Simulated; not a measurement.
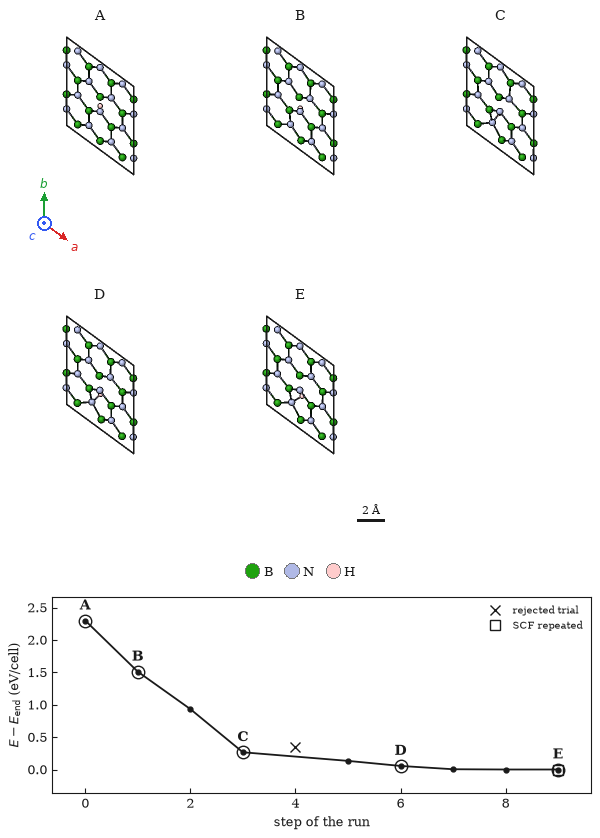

Frames of a relaxation of a defect cell of composition B12HN12 (cell charge +1), marked on the history of the run. Style: ball-and-stick. Shown: the cell of the calculation (origin shifted), along the c axis.

Case: H interstitial, charge +1, atoms relaxed.

Theory: DFT PBE+D3(BJ), scalar-relativistic, plane waves, PAW. (plane-wave cutoff 420 eV; k-point mesh 2 × 2 × 2; occupations gaussian; smearing width 0.02 eV; mesh shifted by (0.5, 0.5, 0.5); no spin polarisation; atoms relaxed in a fixed cell; force threshold 0.02 eV/Å; at most 60 steps)

Describe the path.

Answer. The largest move is that of the H atom, 0.85 Å along [1 −3 0]. By element the largest moves are H 0.85 Å, N 0.29 Å, B 0.10 Å. The cell doesn't change. Among the contacts that change: H–N 1.804 → 1.048 Å, B–N 1.447 → 1.528 Å, B–N 1.447 → 1.419 Å, B–N 1.447 → 1.442 Å. New near contacts form: H–N (1.80 → 1.05 Å). Bond angles that change, for instance: N–B–N 119.9° → 123.7°, B–N–B 120.1° → 117.2°, N–B–N 120.1° → 118.0°. Over 7 accepted moves (9 points after the start) the energy falls by 2.298 eV per cell of the calculation. The largest force component goes from 1.6 to 0.0097 eV/Å. The line search rejected the trial step at point 4 of the run, counted from 0. 1 step only repeated the SCF at the same geometry. Cost: 21 s on 4 threads of Arm Neoverse V2, on a shared host, peak memory 0.59 GiB. From step 0 to 1: the H atom moves most (0.20 Å), energy −0.789 eV per cell of the calculation. From step 1 to 3: the H atom moves most (0.37 Å), energy −1.244 eV per cell of the calculation. From step 3 to 6: the H atom moves most (0.19 Å), energy −0.211 eV per cell of the calculation. From step 6 to 9: the H atom moves most (0.20 Å), energy −55.0 meV per cell of the calculation.

```tsv
step	E − E(0), meV/atom	largest force component, eV/Å	note
0	0.00	1.6416	
1	-31.56	2.1368	
2	-54.63	2.0954	
3	-81.30	0.8228	
4	-77.97	5.2529	rejected
5	-86.61	0.5963	
6	-89.73	0.3721	
7	-91.77	0.0899	
8	-91.93	0.0097	
9	-91.93	0.0097	same geometry, SCF repeated
```

Limits of the set-up: the periodic images lie only 6.6 Å apart, so the values are limited by the cell's size; the cell is charged, on a uniform background, and energies carry no finite-size correction.
